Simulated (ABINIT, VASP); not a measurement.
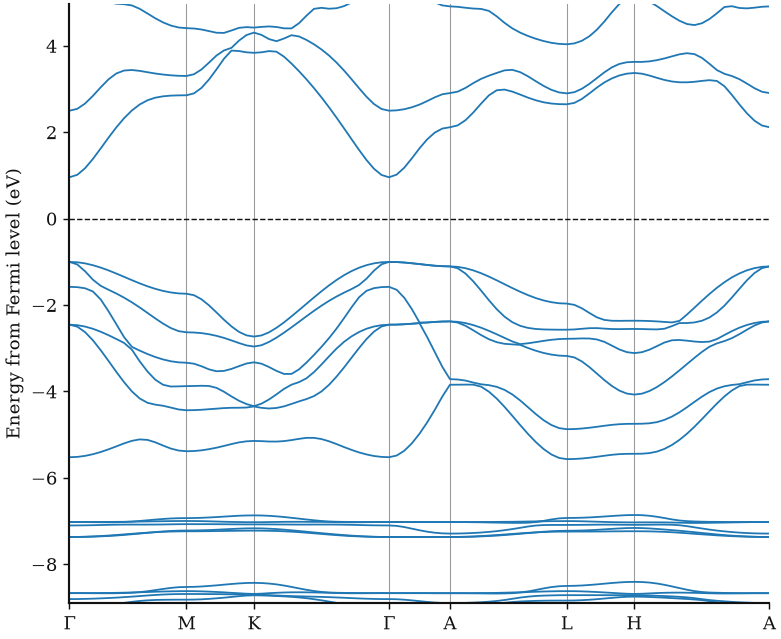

Band structure. Energies are counted from the Fermi level. The path runs straight from each named point to the next.

Which of these calculations gave it?
A. zincblende CdTe, space group F-43m (No. 216), 2 atoms in the primitive cell (cubic a = 6.625 Å); HSE06
B. ZnCdSeS, space group P3m1 (No. 156), 4 atoms in the cell (a = 4.108 Å, c = 6.828 Å (hexagonal axes)); TB-mBJ
C. Cu₂Se, space group F-43m (No. 216), 3 atoms in the primitive cell (cubic a = 5.840 Å); LDA

Answer. B. The bands leave a gap. The gap along this path is 1.96 eV and direct: both edges lie at Γ. Two bands meet at the valence-band top at Γ: it is doubly degenerate (spin aside). The top valence band spans 1.7 eV and the lowest conduction band 2.9 eV. A hexagonal (primitive) lattice: the path Γ–M–K–Γ–A–L–H–A runs through the special points of its Brillouin zone.

Method: TB-mBJ, JTH PAW LDA v2.0, no spin polarisation, no spin-orbit coupling, 5×5×2 k mesh, 707 eV cutoff (ABINIT).

The k mesh is coarse (spacing up to 0.46 Å⁻¹), so the values aren't converged. The constant c of TB-mBJ comes from the pseudo density here, which moves gaps by up to 0.3 eV between sets of potentials. The PAW data sets were made with another functional. Spin-orbit coupling is left out, which matters for Se. The cell comes from a database of computed structures, and whether it is the stable form of this composition wasn't checked.

Wall times: TB-mBJ band structure in ABINIT (4 atoms), 31 min on one thread. Between them, the runs used 1 to 4 threads or MPI ranks of various AMD EPYC, Arm Neoverse and Intel Xeon processors. The times give a sense of scale, and aren't a controlled comparison. The hosts were shared with other jobs.
